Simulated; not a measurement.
# What a change does: single-point calculation on SnO

System: SnO (Pmm2, 8 atoms in the cell).
Method of the first run: DFT PBEsol, scalar-relativistic, plane waves, PAW, no spin polarisation.

The structure derives from a Materials Project entry. Text and figures count atoms from 1; the logs count them from 0 in places.

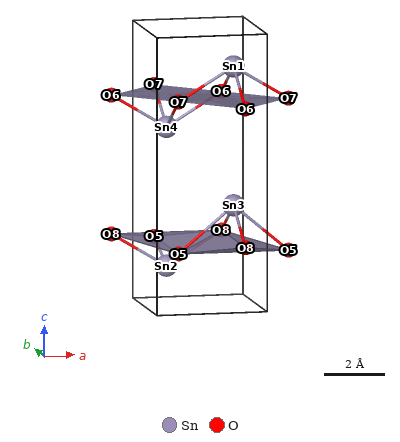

The input geometry (polyhedral view of the cell of the calculation, seen slightly off an axis; polyhedra are completed across the faces of the cell; atoms are numbered from 1 in the order of the input). An atom can appear more than once, as a periodic image.

### The input, the first run
```yaml
crystal:
  lattice:
    - [2.6910265907, -2.691026366, 0.0]
    - [2.6910265907, 2.691026366, 0.0]
    - [0.0, 0.0, 9.5027697182]
  atoms:
    - { symbol: Sn, position: [0.7500077544, 0.2499922456, 0.8712316868] }
    - { symbol: Sn, position: [0.2499922456, 0.7500077544, 0.1287683132] }
    - { symbol: Sn, position: [0.7499922456, 0.2500077544, 0.3712316868] }
    - { symbol: Sn, position: [0.2500077544, 0.7499922456, 0.6287683132] }
    - { symbol: O, position: [0.2499958225, 0.2500041775, 0.2026453852] }
    - { symbol: O, position: [0.7500041775, 0.7499958225, 0.75] }
    - { symbol: O, position: [0.2500041775, 0.2499958225, 0.75] }
    - { symbol: O, position: [0.7499958225, 0.7500041775, 0.25] }
basis:
  ecutwfc: 420
kpoints:
  mp_grid: { grid: [10, 10, 4] }
hamiltonian:
  xc: pbesol
scf:
  occupations: { method: gaussian, width: 0.15 }
output:
  forces: true
  stress: true
  eigenvalues: true
```

Launched with:
```bash
dft run input.yaml --threads 2 --pin off --max-ram 5120MiB --backend cpu --events-out ev --progress --plain --runs-dir out
```

Hardware: 2 threads of Intel Xeon @ 2.50GHz (Skylake/Cascade Lake), 189 GiB of memory available, shared host.

### Output, shortened to warnings, some set-up lines, iterations and results (the first run)
```
Warning: at least one further symmetry operation maps every atom of the structure, as the run holds it, onto an atom to within 2.19e-5 (fractional), and is not used: no operation is sought that the atoms, as the run holds them, miss by more than 2.00e-5, twice crystal.symmetry.tolerance (1.0e-5). The run uses 1 unitary operations. The run imposes no operation that its atoms and lattice do not …
Warning: 2 further operations each map every atom onto an atom to within the bar at which the run's group was sought, crystal.symmetry.tolerance = 1.0e-5 (fractional) or twice it, and were not used: together with those that the run uses (1 unitary) they do not form a group (the best of them misses by 1.55e-5). An atom lies off a symmetric position by an amount comparable with the tolerance. The …
Basis set: ecut = 420 eV, 2695 PW (Γ), exchange–correlation on 54×54×128 points (8 copies of the dense FFT grid, shifted against one another)
Symmetry: 1 space group operations
k-points: 204 of 400 (time reversal used)
Initial density: superposition of atomic densities (neutral atoms: chi_scale 0, normalization atom), corrected by the library's trained network
[...]
SCF iter   1: F=—  HF=-26042.113867 eV  |F-HF|=—  |Δ(HF+E_count)|=         —  Δρ=1.48e-2  dr2=2.58e-1  ethr=1.77e-3  ⟨swp⟩=6.5  Hψ=38321  notcnv=0
SCF iter   2: F=—  HF=-26042.108086 eV  |F-HF|=—  |Δ(HF+E_count)|=   5.78e-3  Δρ=1.42e-2  dr2=2.06e-1  ethr=3.23e-4  ⟨swp⟩=2.0  Hψ=20226  notcnv=0  defer=583
SCF iter   3: F=—  HF=-26042.055020 eV  |F-HF|=—  |Δ(HF+E_count)|=   5.31e-2  Δρ=1.45e-3  dr2=2.89e-3  ethr=2.58e-4  ⟨swp⟩=2.0  Hψ=13964  notcnv=0  defer=583
SCF iter   4: F=—  HF=-26042.054827 eV  |F-HF|=—  |Δ(HF+E_count)|=   1.93e-4  Δρ=7.16e-4  dr2=1.22e-3  ethr=3.62e-6  ⟨swp⟩=2.0  Hψ=13313  notcnv=0  defer=583
SCF iter   5: F=—  HF=-26042.054588 eV  |F-HF|=—  |Δ(HF+E_count)|=   2.39e-4  Δρ=2.48e-4  dr2=2.72e-4  ethr=1.53e-6  ⟨swp⟩=2.0  Hψ=12099  notcnv=0  defer=583
SCF iter   6: F=—  HF=-26042.054548 eV  |F-HF|=—  |Δ(HF+E_count)|=   4.00e-5  Δρ=1.90e-4  dr2=7.20e-5  ethr=3.40e-7  ⟨swp⟩=2.0  Hψ=12396  notcnv=0  defer=583
SCF iter   7: F=—  HF=-26042.054457 eV  |F-HF|=—  |Δ(HF+E_count)|=   9.12e-5  Δρ=8.09e-5  dr2=1.39e-5  ethr=8.99e-8  ⟨swp⟩=2.0  Hψ=13327  notcnv=0  defer=455
SCF iter   8: F=—  HF=-26042.054455 eV  |F-HF|=—  |Δ(HF+E_count)|=   1.65e-6  Δρ=2.93e-5  dr2=3.30e-6  ethr=1.74e-8  ⟨swp⟩=2.0  Hψ=12041  notcnv=0  defer=450
SCF iter   9: F=—  HF=-26042.054455 eV  |F-HF|=—  |Δ(HF+E_count)|=   2.96e-7  Δρ=1.15e-5  dr2=6.65e-7  ethr=4.13e-9  ⟨swp⟩=2.0  Hψ=10825  notcnv=0  defer=450
SCF iter  10: F=—  HF=-26042.054455 eV  |F-HF|=—  |Δ(HF+E_count)|=   7.71e-8  Δρ=6.75e-6  dr2=1.37e-7  ethr=8.31e-10  ⟨swp⟩=2.3  Hψ=13131  notcnv=0  defer=450
SCF iter  11: F=-26042.054455 eV  HF=-26042.054455 eV  |F-HF|=6.20e-8  |Δ(HF+E_count)|=   3.02e-9  Δρ=7.11e-6  dr2=7.99e-8  ethr=1.25e-10  ⟨swp⟩=10.7  Hψ=40085  notcnv=0
SCF 1 converged in 11 iterations: F = -26042.054455 eV  dr2 = 7.99e-8
SCF converged after 11 iterations
Free energy (F): -26042.054455 eV
Harris-Foulkes:  -26042.054455 eV  (|F-HF|=6.20e-8)
Internal energy: -26042.039309 eV  (E = F + TS)
E sigma→0 (E₀):  -26042.046882 eV
Entropy (-TS):   -0.015146 eV (-1.893 meV/atom)
Fermi energy:    10.066316 eV
--- Per-component energies (eV) ---
  E_band       = -360.849565
  E_kinetic    = 1448.315780
  E_local      = -5195.322509  (includes V_loc(G=0)·N_el)
  E_nonlocal   = 73.154013
  E_hartree    = 2819.060060
  E_xc         = -1808.462438
  E_vxc        = -761.676364  (∫ρ·V_xc dr)
  E_paw        = -16871.361855  (= ΣΔE_a)
  E_vpaw       = -1563.449300  (= ΣTr[D̂ρ^β])
  E_aug_tail   = 0.009566  (compensation charges beyond the density's cutoff)
  E_ewald      = -6508.712436
  E_core_change = 1.280511  (= ΣΔE_core)
  E_smearing   = -0.015146  (= −TS)
  E_closure    = -0.000000  (closes the sum)
  Σ components = -26042.054455   (vs F -26042.054455, Δ=0.00e0)
--- Forces (eV/Å), atoms counted from 1 ---
  atom   1  Sn    -0.00000450     0.00008464     0.61457367
  atom   2  Sn    -0.00015304    -0.00020712    -2.55172235
  atom   3  Sn    -0.00003562    -0.00004909    -0.99606959
  atom   4  Sn    -0.00000511     0.00009734     0.43881814
  atom   5  O      0.00020550     0.00012849     3.18581668
  atom   6  O     -0.00000245    -0.00005465    -0.67826371
  atom   7  O      0.00000233    -0.00005345    -0.55103899
  atom   8  O     -0.00000711     0.00005385     0.53790769
  max |Σ_I F_I| component: 2.15e-5 eV/Å
--- Stress (GPa, compression-positive) ---
        1.929078       3.782246       0.000063
        3.782246       1.929091       0.000145
        0.000063       0.000145       0.350376
  P = ⅓ Tr σ = 1.4028 GPa (14.028 kbar)
```

The second run used a changed input.

### The two runs side by side

| quantity | the first run | the second run |
| --- | --- | --- |
| outcome | converged | converged |
| free energy per atom (eV) | −3255.2568 | −3255.3180 |
| energy per atom, smearing taken to zero (eV) | −3255.2559 | −3255.3176 |
| gap on the mesh (eV) | 0.00 | 0.00 |
| pressure (GPa) | 1.40 | 0.56 |
| largest force (eV/Å) | 3.186 | 2.159 |
| SCF iterations | 11 | 7 |
| irreducible k-points | 204 | 204 |
| plane waves at Γ | 2695 | 2695 |
| wall time (shared host) | 2.3 min | 1.7 min |

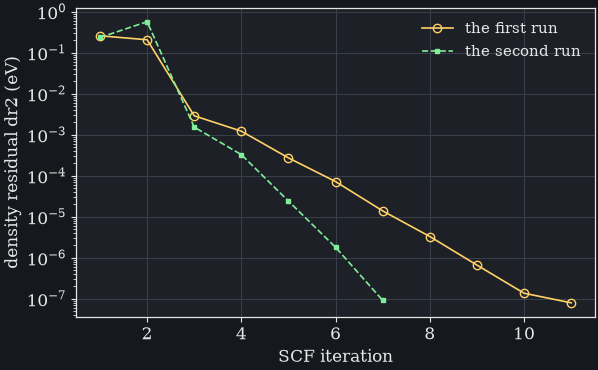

Convergence of the two runs: density residual dr2 against the SCF iteration. The first run takes 11 iterations in all, and the second run takes 7.

Which change of the input explains these differences?

The change (lines with − go, lines with + come):
```diff
-    - { symbol: O, position: [0.2499958225, 0.2500041775, 0.2026453852] }
+    - { symbol: O, position: [0.2499958225, 0.2500041775, 0.2215872311] }
```

With the same functional and potentials, the second run lies 61.1 meV per atom lower. The pressure goes from 1.40 to 0.56 GPa. The largest force goes from 3.186 to 2.159 eV/Å. The SCF takes 7 iterations against 11.

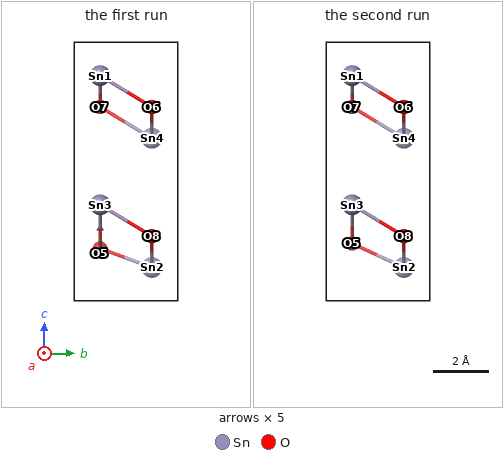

The two input geometries at one scale (ball-and-stick view of the cell of the calculation, along the a axis). The black arrows on the first give the shifts of the atoms relative to the cell, magnified 5 times. O5 moves most: 0.18 Å. Sn stays in place. The cell stays as it was. Among the contacts that change: Sn3–O5 2.487 → 2.375 Å, Sn2–O5 2.028 → 2.097 Å.

### Output, shortened to warnings, some set-up lines, iterations and results (the second run)
```
Warning: at least one further symmetry operation maps every atom of the structure, as the run holds it, onto an atom to within 2.19e-5 (fractional), and is not used: no operation is sought that the atoms, as the run holds them, miss by more than 2.00e-5, twice crystal.symmetry.tolerance (1.0e-5). The run uses 1 unitary operations. The run imposes no operation that its atoms and lattice do not …
Warning: 2 further operations each map every atom onto an atom to within the bar at which the run's group was sought, crystal.symmetry.tolerance = 1.0e-5 (fractional) or twice it, and were not used: together with those that the run uses (1 unitary) they do not form a group (the best of them misses by 1.55e-5). An atom lies off a symmetric position by an amount comparable with the tolerance. The …
Basis set: ecut = 420 eV, 2695 PW (Γ), exchange–correlation on 54×54×128 points (8 copies of the dense FFT grid, shifted against one another)
Symmetry: 1 space group operations
k-points: 204 of 400 (time reversal used)
Initial density: superposition of atomic densities (neutral atoms: chi_scale 0, normalization atom), corrected by the library's trained network
[...]
SCF iter   1: F=—  HF=-26042.597640 eV  |F-HF|=—  |Δ(HF+E_count)|=         —  Δρ=1.43e-2  dr2=2.35e-1  ethr=1.77e-3  ⟨swp⟩=6.4  Hψ=38007  notcnv=0
SCF iter   2: F=—  HF=-26042.678504 eV  |F-HF|=—  |Δ(HF+E_count)|=   8.09e-2  Δρ=2.20e-2  dr2=5.67e-1  ethr=2.93e-4  ⟨swp⟩=2.0  Hψ=20611  notcnv=0  defer=600  recentre
SCF iter   3: F=—  HF=-26042.543597 eV  |F-HF|=—  |Δ(HF+E_count)|=   1.35e-1  Δρ=1.32e-3  dr2=1.53e-3  ethr=2.93e-4  ⟨swp⟩=2.0  Hψ=14300  notcnv=0  defer=600
SCF iter   4: F=—  HF=-26042.543792 eV  |F-HF|=—  |Δ(HF+E_count)|=   1.95e-4  Δρ=4.35e-4  dr2=3.27e-4  ethr=1.91e-6  ⟨swp⟩=2.1  Hψ=18956  notcnv=0  defer=422
SCF iter   5: F=—  HF=-26042.543702 eV  |F-HF|=—  |Δ(HF+E_count)|=   9.01e-5  Δρ=1.19e-4  dr2=2.41e-5  ethr=4.09e-7  ⟨swp⟩=2.1  Hψ=16109  notcnv=0  defer=422
SCF iter   6: F=—  HF=-26042.543633 eV  |F-HF|=—  |Δ(HF+E_count)|=   6.92e-5  Δρ=3.04e-5  dr2=1.80e-6  ethr=3.01e-8  ⟨swp⟩=2.0  Hψ=12088  notcnv=0  defer=363
SCF iter   7: F=-26042.543633 eV  HF=-26042.543633 eV  |F-HF|=1.17e-8  |Δ(HF+E_count)|=   3.53e-7  Δρ=8.58e-6  dr2=9.18e-8  ethr=1.25e-10  ⟨swp⟩=9.5  Hψ=50289  notcnv=0
SCF 1 converged in 7 iterations: F = -26042.543633 eV  dr2 = 9.18e-8
SCF converged after 7 iterations
Free energy (F): -26042.543633 eV
Harris-Foulkes:  -26042.543633 eV  (|F-HF|=1.17e-8)
Internal energy: -26042.538241 eV  (E = F + TS)
E sigma→0 (E₀):  -26042.540937 eV
Entropy (-TS):   -0.005392 eV (-0.674 meV/atom)
Fermi energy:    10.124038 eV
--- Per-component energies (eV) ---
  E_band       = -359.568561
  E_kinetic    = 1447.818868
  E_local      = -5189.822105  (includes V_loc(G=0)·N_el)
  E_nonlocal   = 72.870771
  E_hartree    = 2816.921779
  E_xc         = -1808.676650
  E_vxc        = -761.907722  (∫ρ·V_xc dr)
  E_paw        = -16870.652751  (= ΣΔE_a)
  E_vpaw       = -1562.376890  (= ΣTr[D̂ρ^β])
  E_aug_tail   = 0.009599  (compensation charges beyond the density's cutoff)
  E_ewald      = -6512.288261
  E_core_change = 1.280511  (= ΣΔE_core)
  E_smearing   = -0.005392  (= −TS)
  E_closure    = -0.000000  (closes the sum)
  Σ components = -26042.543633   (vs F -26042.543633, Δ=0.00e0)
--- Forces (eV/Å), atoms counted from 1 ---
  atom   1  Sn    -0.00000231     0.00008838     0.40516112
  atom   2  Sn    -0.00007566    -0.00015222    -1.54995737
  atom   3  Sn    -0.00002891    -0.00005889    -0.91730467
  atom   4  Sn    -0.00000391     0.00009429     0.33918587
  atom   5  O      0.00011695     0.00008105     2.15920967
  atom   6  O     -0.00000174    -0.00005292    -0.44366725
  atom   7  O      0.00000135    -0.00005305    -0.38870389
  atom   8  O     -0.00000591     0.00005256     0.39610485
  max |Σ_I F_I| component: 2.83e-5 eV/Å
--- Stress (GPa, compression-positive) ---
        0.771218       2.127446       0.000025
        2.127446       0.771231       0.000093
        0.000025       0.000093       0.143028
  P = ⅓ Tr σ = 0.5618 GPa (5.618 kbar)
```
